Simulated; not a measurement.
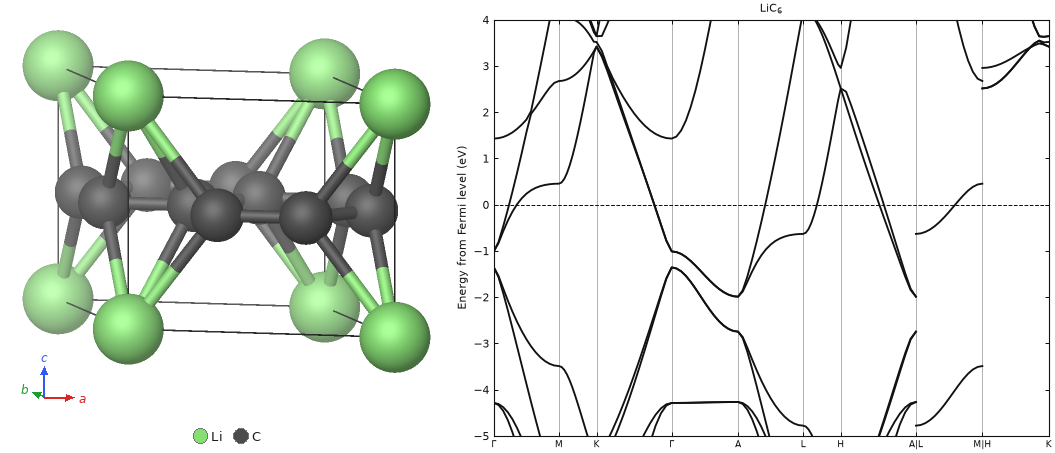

Band structure, beside the structure. Energies are counted from the Fermi level.

Structure: LiC₆, space group P6/mmm, 7 atoms in the cell.

DFT PBEsol, scalar-relativistic, plane waves, PAW, no spin polarisation, 12×12×10 k mesh, 420 eV cutoff, Gaussian smearing of 0.1 eV.

Question: Does this material conduct, going by its bands?

Answer: A metal: 2 bands cross the Fermi level along this path.

Question: On which lines of the path do bands cross the Fermi level?

Answer: Bands cross the Fermi level on Γ–M, K–Γ, A–L, L–H, H–A and L–M, and not on M–K, Γ–A and H–K.

Time and hardware: a run of the PBEsol single point behind this (7 atoms in its input) took 28 s of wall time on 2 threads of Arm Neoverse V2, with a peak memory of 0.53 GiB. The host was shared, and the program was a development build.
